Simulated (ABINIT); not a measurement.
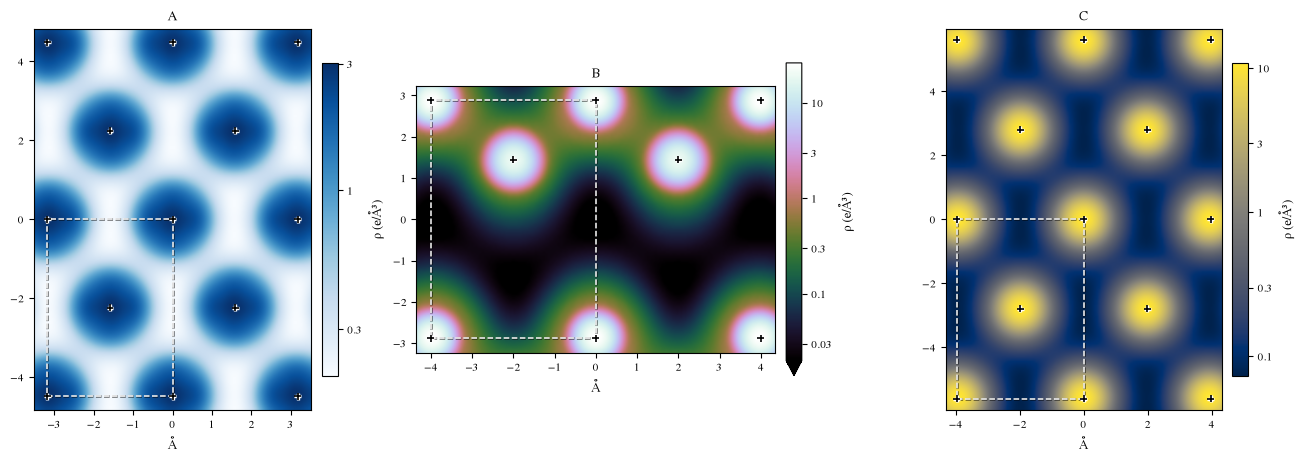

The valence charge density (pseudo) of 3 systems, each on a plane through atoms (crosses mark nuclei in the plane).

Computed with Kohn-Sham DFT of a periodic cell, PBE, JTH PAW PBE v2.0 in ABINIT 10.8.3.

System 1: GaAs, the (100) plane of the conventional cell. Space group I-4m2.

System 2: Bi, the (101̄) plane of the conventional cell. Space group Im-3m; a cell that goes back to a database of computed crystals (as listed there, or changed since), not necessarily the ambient phase.

```yaml
crystal:
  lattice:
    - [3.96286, 0.00000, 0.00000]
    - [0.00000, 3.96286, 0.00000]
    - [0.00000, 0.00000, 3.96286]
  atoms:
    - { symbol: Bi, position: [0.00000, 0.00000, 0.00000] }
    - { symbol: Bi, position: [0.50000, 0.50000, 0.50000] }
```

System 3: Pt, the (110) plane of the conventional cell. Space group Im-3m; a cell that goes back to a database of computed crystals (as listed there, or changed since), not necessarily the ambient phase.

**Which map belongs to which system?**

Panel A is system 3, Pt: the plane holds Pt. Pt–Pt (2.74 Å): ρ at the midpoint is about 0.38 e/Å³. Panel B is system 1, GaAs: the plane holds As and Ga. Ga–As (2.46 Å): ρ at the midpoint is about 0.48 e/Å³. Panel C is system 2, Bi: the plane holds Bi. Bi–Bi (3.43 Å): the density is about 0.15 e/Å³ at the midpoint.

Cost: 3 timed runs behind this (PBE single point) needed 11 to 42 s of wall time each, on one thread of Arm Neoverse V1 or Arm Neoverse V2. Launch command: `abinit run.abi > log 2>&1`. The hosts were shared with other jobs, which can slow a run.
